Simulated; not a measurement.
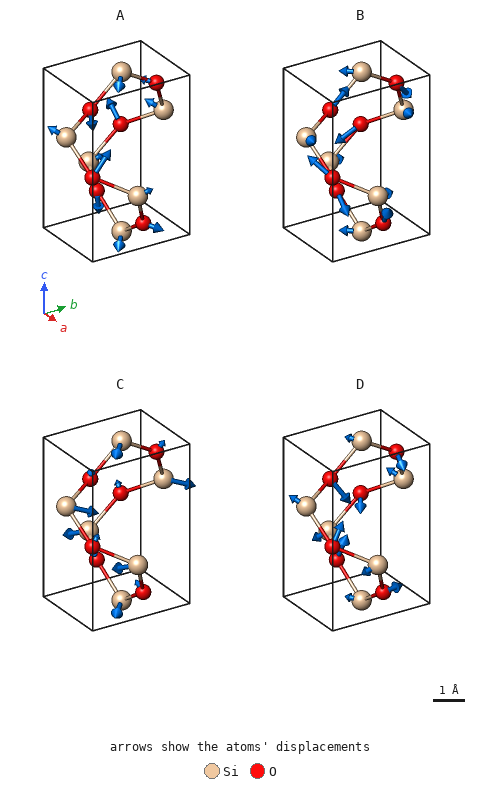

Four optical modes of solid SiO₂ at the zone centre, in no order (one member of each degenerate set). Displacements are drawn as blue arrows; their common scale and sign are arbitrary. Style: ball-and-stick. Shown: the cell of the calculation, slightly off an axis.

These are results of DFT PBE+D3(BJ), scalar-relativistic, plane waves, PAW, not measurements. Set-up: plane-wave cutoff 420 eV; k-point mesh 6 × 6 × 4; occupations gaussian; smearing width 0.05 eV; no spin polarisation.

Frequencies are those without the non-analytic (LO–TO) term.

Rank the modes by frequency, softest first.

Answer. A (374 cm⁻¹), D (430 cm⁻¹), C (751 cm⁻¹), B (1047 cm⁻¹). A, E: It mainly bends the O–Si bonds; the kinetic energy is shared as O 68 %, Si 32 %. D, E: It mainly bends the O–Si bonds; the kinetic energy is shared as O 80 %, Si 20 %. C, A₂: The kinetic energy is shared as Si 91 %, O 9 %. B, A₁: Atoms of one kind move against one another, with no net shift of any sublattice; of the bonds it mainly stretches O–Si, some lengthening while others shorten; the kinetic energy is shared as O 78 %, Si 22 %.

A run of the PBE+D3(BJ) phonon calculation behind this took 48 s on 2 threads of Intel Xeon 6975P-C (Granite Rapids), with a peak memory of 0.58 GiB. Command: `dft run input.yaml --threads 2 --pin off --max-ram 5120MiB --backend cpu --events-out ev --progress --plain --runs-dir out`. The host was shared, and the program was a development build.
